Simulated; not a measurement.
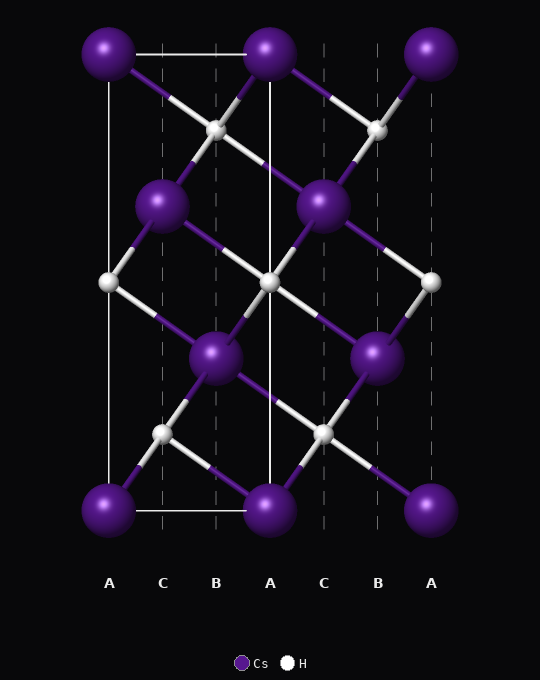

The picture looks along a close-packed row of the hexagonal mesh; [111] points upwards. The dashed lines mark the three columns A (0, 0), B (1/3, 2/3) and C (2/3, 1/3). The box is the hexagonal cell of the face-centred cubic lattice. The sequence starts with the first layer at or above the cell's origin.

CsH. Coordinates: coordinates from a relaxation at a target pressure of 12 GPa with DFT PBEsol, scalar-relativistic, plane waves, PAW.

Q: List the layers of one repeat.

A: Cs(A) – H(C) – Cs(B) – H(A) – Cs(C) – H(B) (six layers in 9.20 Å).

Q: How are the H layers alone stacked?

A: H layers alone: CAB, the cubic close-packed type.

Q: Which positions between or in the H layers do the other atoms fill?

A: Cs: three octahedral sites, counted in one hexagonal cell.

Heights of the layers:

```json
{"layer": "1", "atoms (column)": "Cs(A)", "height (Å)": "0.00", "to next (Å)": "1.53"}
{"layer": "2", "atoms (column)": "H(C)", "height (Å)": "1.53", "to next (Å)": "1.53"}
{"layer": "3", "atoms (column)": "Cs(B)", "height (Å)": "3.07", "to next (Å)": "1.53"}
{"layer": "4", "atoms (column)": "H(A)", "height (Å)": "4.60", "to next (Å)": "1.53"}
{"layer": "5", "atoms (column)": "Cs(C)", "height (Å)": "6.13", "to next (Å)": "1.53"}
{"layer": "6", "atoms (column)": "H(B)", "height (Å)": "7.67", "to next (Å)": "1.53"}
```

The run behind this (2 atoms in its input) needed 7.9 s of wall time on one thread (processor not recorded). The program was a development build.
